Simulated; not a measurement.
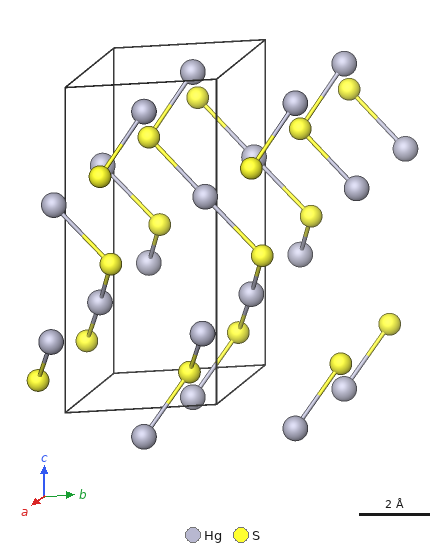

This is solid HgS (set up in P3_221). The picture is a ball-and-stick view of the cell of the calculation, repeated 2 × 2 × 1 with one cell outlined, seen slightly off an axis.

Theory: DFT PBE, scalar-relativistic, plane waves, PAW. Set-up: plane-wave cutoff 420 eV; occupations gaussian; no spin polarisation. The k-mesh is chosen for each cell (6×6×4, 12×12×4). Smearing widths differ between the runs.

Now this is done to it. Every mercury atom is replaced by thallium, which gives TlS. Cell and atoms are relaxed again (to zero pressure within 0.1 GPa, forces under 0.01 eV/Å).

### What does the calculation give for the changed structure?

The volume per atom goes from 28.10 to 25.11 Å³. The volume changes by −10.7 %, with a = b 4.466 → 4.143 Å (−7.2 %), c 9.760 → 10.132 Å (+3.8 %). The space group (tolerance 0.01 Å) goes from P3_221 (No. 154) to Fm-3m (No. 225).

Drawn alike, the variant:

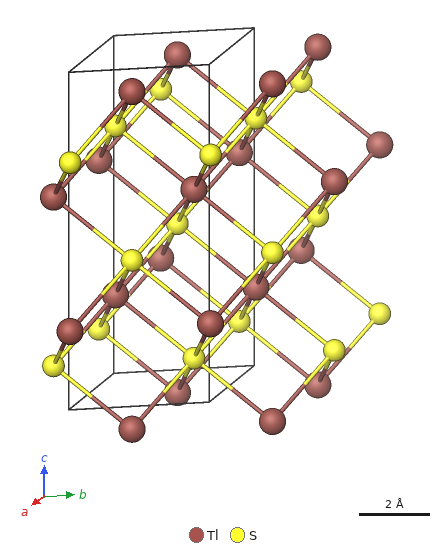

Timing: of two of the runs behind this (PBE cell relaxation; inputs of 6 atoms), the shorter took 61 s of wall time and the longer 1.8 min, on one thread of Intel Xeon 6975P-C (Granite Rapids) or Intel Xeon Platinum 8259CL (Skylake/Cascade Lake). The hosts were shared, and the program was a development build.
